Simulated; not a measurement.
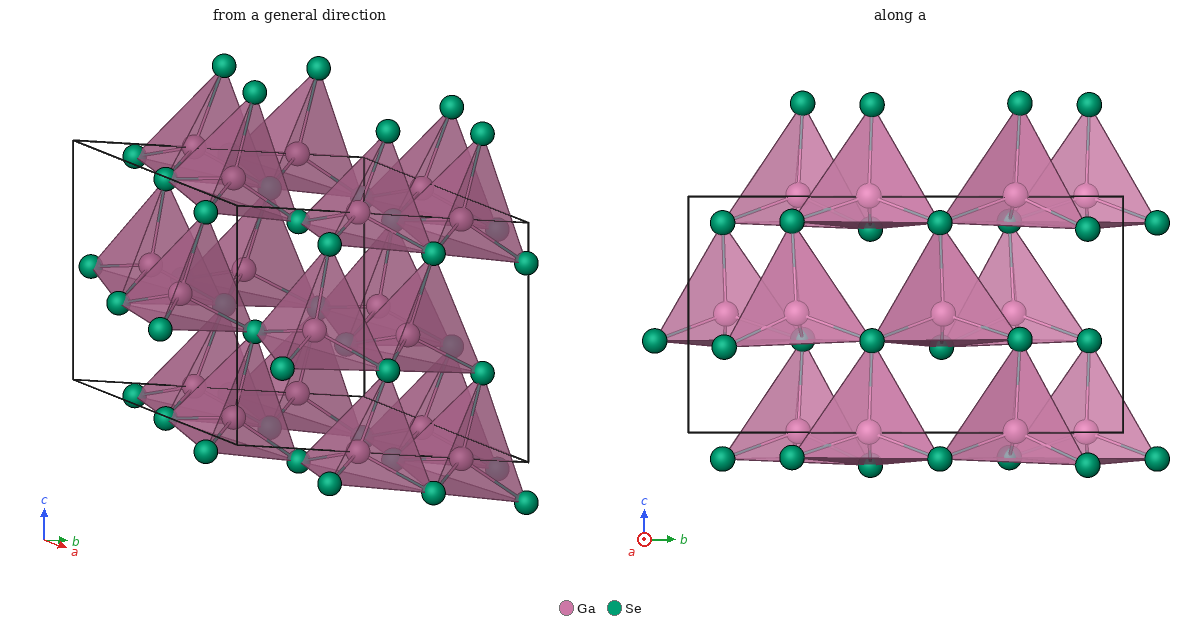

This polyhedral model is shown from a general direction and along the a axis. Lines trace the edges of the conventional unit cell. Some neighbours outside the box are added.

The composition is Ga$_{2}$Se$_{3}$.

To which atoms is each Ga bonded?

Answer. Each Ga has four Se in a distorted tetrahedral arrangement.

What kind of network do the bonds form?

Answer. The bonds build a three-dimensional framework.

What shapes are drawn, and how do they link up?

Answer. The polyhedra are GaSe4 tetrahedra; they share corners.

The structure comes from a structure as deposited in the Crystallography Open Database. The cell was then strained or its atoms displaced on purpose. The atoms were relaxed in a fixed cell with the program, DFT, PBE, plane-wave PAW, scalar-relativistic, frozen cores.

Time and hardware: the run behind this (10 atoms in its input) needed 80 s on 4 threads of Intel Xeon 6975P-C (Granite Rapids), with a peak memory of 2.6 GiB. The host was shared, so the time is rough. The program was a development build.
